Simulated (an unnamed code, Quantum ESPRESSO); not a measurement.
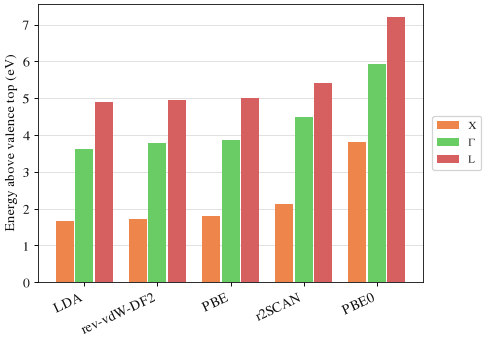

Lowest conduction level at each named k point, counted from the valence-band top at X, by several methods on one cell of rocksalt BaO, space group Fm-3m, 2 atoms in the primitive cell; cubic a = 5.426 Å. All runs are without spin-orbit coupling and carry no moments. The cell is at 7 GPa in PBE.

```
     method           program  X (eV)  Γ (eV)  L (eV)
        LDA      unnamed LAPW    1.66    3.62    4.91
rev-vdW-DF2  Quantum ESPRESSO    1.71    3.77    4.94
        PBE      unnamed LAPW    1.81    3.87    5.01
     r2SCAN      unnamed LAPW    2.14    4.48    5.40
       PBE0           unnamed    3.81    5.93    7.21
```

One method is left out: HSE06. Predict its row. It was run as: HSE06, unnamed-code PAW, 6×6×6 k mesh, 420 eV cutoff, Fermi-Dirac smearing of 0.05 eV (unnamed code).

Answer. HSE06 screens off the long-range part of PBE0's exact exchange, so it lies between PBE and PBE0, here 0.73 eV under PBE0 at X. HSE06 gives 3.08 eV at X, 5.22 eV at Γ and 6.45 eV at L, which is +1.27 eV from PBE at X.

How do the methods rank at X?

Answer. From low to high: LDA 1.66, rev-vdW-DF2 1.71, PBE 1.81, r2SCAN 2.14, HSE06 3.08, PBE0 3.81 eV. Too close to rank are LDA against rev-vdW-DF2 (different programs, potentials and cutoffs).

Do the methods agree on which of these conduction levels is lowest?

Answer. Yes: all put it at X.

Settings. LDA: all-electron LAPW, 8×8×8 k mesh, Fermi-Dirac smearing of 0.05 eV (unnamed code). rev-vdW-DF2: PseudoDojo 0.4.1 SR PBE standard, 8×8×8 k mesh, 1143 eV cutoff, Fermi-Dirac smearing of 0.05 eV (Quantum ESPRESSO). PBE: all-electron LAPW, 8×8×8 k mesh, Fermi-Dirac smearing of 0.05 eV (unnamed code). r2SCAN: all-electron LAPW, 8×8×8 k mesh, Fermi-Dirac smearing of 0.05 eV (unnamed code). PBE0: unnamed-code PAW, 6×6×6 k mesh, 420 eV cutoff, Fermi-Dirac smearing of 0.05 eV (unnamed code).

These are six of the 8 methods that were run on this cell. Runs that lie over 0.07 eV from the median of the programs for their method weren't drawn. The runs come from different programs and meshes, which adds differences of its own. Spin-orbit coupling is left out, which matters for Ba. LDA, GGA and most meta-GGA functionals understate gaps. HSE06 and PBE0: the k mesh is thin for exact exchange. HSE06 and PBE0: the PAW data sets were made with another functional. rev-vdW-DF2: the potentials were made for another functional. rev-vdW-DF2: this release of the barium file is off.

Wall-clock times with 2 atoms in the input: LDA single point in the unnamed code, 3.4 s on one thread; r2SCAN single point in the unnamed code, 4.9 s on one thread; PBE single point in the unnamed code, 6.7 s on one thread; PBE0 single point in the unnamed code, 16 s on one NVIDIA H100 GPU, with 2 threads; HSE06 single point in the unnamed code, 27 s on one NVIDIA H100 GPU, with 2 threads. They ran on 1 to 2 threads of various AMD EPYC, Arm Neoverse and Intel Xeon processors, plus one NVIDIA H100 GPU for 2 of the runs. The times give a sense of scale, and aren't a controlled comparison. The hosts were shared, and the unnamed code was a development build. The version of Quantum ESPRESSO was 7.5.
